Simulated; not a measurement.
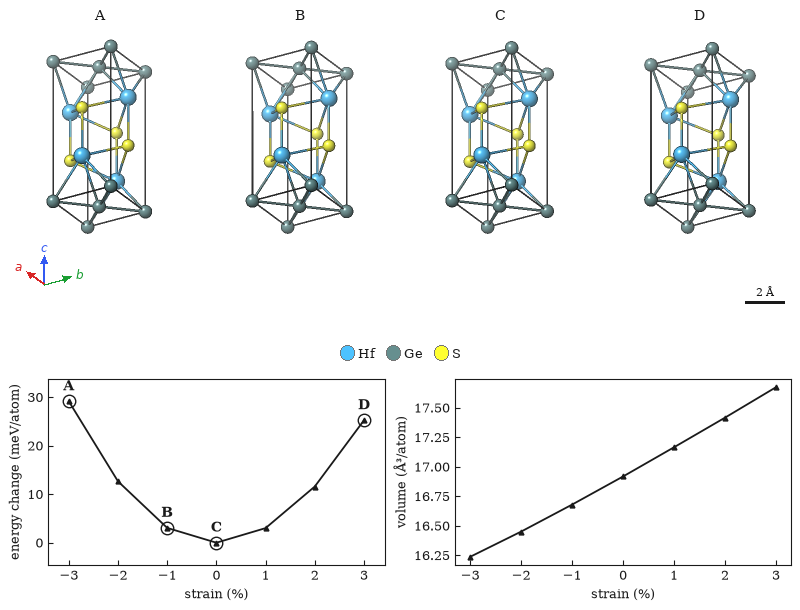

Members of a series of calculations on crystalline HfGeS (set up in P4/nmm), marked on the first curve. The picture is a ball-and-stick view of the cell of the calculation, seen from a free direction.

The calculation used an electronic-structure code, DFT PBEsol, scalar-relativistic, plane waves, PAW. (plane-wave cutoff 420 eV; k-point mesh 10 × 10 × 6; occupations gaussian; smearing width 0.1 eV; no spin polarisation)

Question: Describe the series.

Answer: Biaxial strain in the a–b plane, c and atoms relaxed. A (strain −3.0 %): energy change 29.1 meV/atom, volume 16.24 Å³ per atom. B (strain −1.0 %): energy change 3.1 meV/atom, volume 16.68 Å³ per atom. C (strain 0.0 %): energy change 0.0 meV/atom, volume 16.92 Å³ per atom. D (strain 3.0 %): energy change 25.2 meV/atom, volume 17.67 Å³ per atom. The rest compares A with D. The volume changes by +8.9 %, with a = b 3.477 → 3.692 Å (+6.2 %), c 8.057 → 7.778 Å (−3.5 %). Near-neighbour distances before and after: Ge–Ge 2.459 → 2.611 Å, Hf–S 2.613 → 2.731 Å, Hf–S 2.779 → 2.672 Å.

Timing: 7 of the runs behind this (inputs of 6 atoms) needed 29 s to 1.8 min of wall time each (median 86 s), on one thread of Arm Neoverse V1 or Intel Xeon Platinum 8488C (Sapphire Rapids). The hosts were shared with other jobs. The program was a development build.
